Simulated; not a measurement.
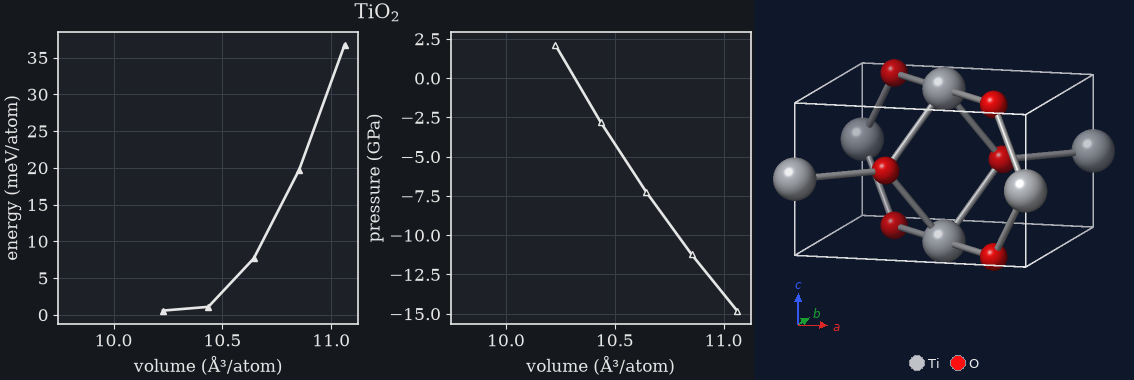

The plot gives the computed energy and pressure against volume for TiO₂, space group P4_2/mnm (No. 136). The conventional cell is drawn beside the plot.

Structure:
```yaml
crystal:
  lattice:
    - [4.59984, 0.00000, 0.00000]
    - [0.00000, 4.59984, 0.00000]
    - [0.00000, 0.00000, 2.95921]
  atoms:
    - { symbol: Ti, position: [0.00000, 0.00000, 0.50000] }
    - { symbol: Ti, position: [0.50000, 0.50000, 0.00000] }
    - { symbol: O, position: [0.30432, 0.30432, 0.50000] }
    - { symbol: O, position: [0.19568, 0.80432, 0.00000] }
    - { symbol: O, position: [0.80432, 0.19568, 0.00000] }
    - { symbol: O, position: [0.69568, 0.69568, 0.50000] }
```

Calculation: all-electron LAPW DFT, no spin polarisation; energies at scaled volumes of the given cell, shape and fractions fixed, counted from the fit's minimum, third-order Birch-Murnaghan fit. Level: PBEsol.

- k mesh: 6×6×9
- occupations: Fermi–Dirac
- smearing width: 0.05 eV
- potentials: all electron LAPW, scalar relativistic
- program settings: basis error eV/atom 0.001

The points at volume 9.81 Å³/atom and 10.02 Å³/atom are left out of the plot. What values does the calculation give there?

```
volume (Å³/atom)  energy (meV/atom)  pressure (GPa)
            9.81              20.67           13.71
           10.02               6.85            7.61
```

Caveats: the atomic fractions, and in a volume scan the shape, are frozen while scaling, which makes layered, chain and framework solids too stiff.

Cost: the PBEsol equation of state behind this (6 atoms in its input) took 97 s of wall time on 4 threads of Intel Xeon 6975P-C (Granite Rapids). The host was shared, and the program was a development build.
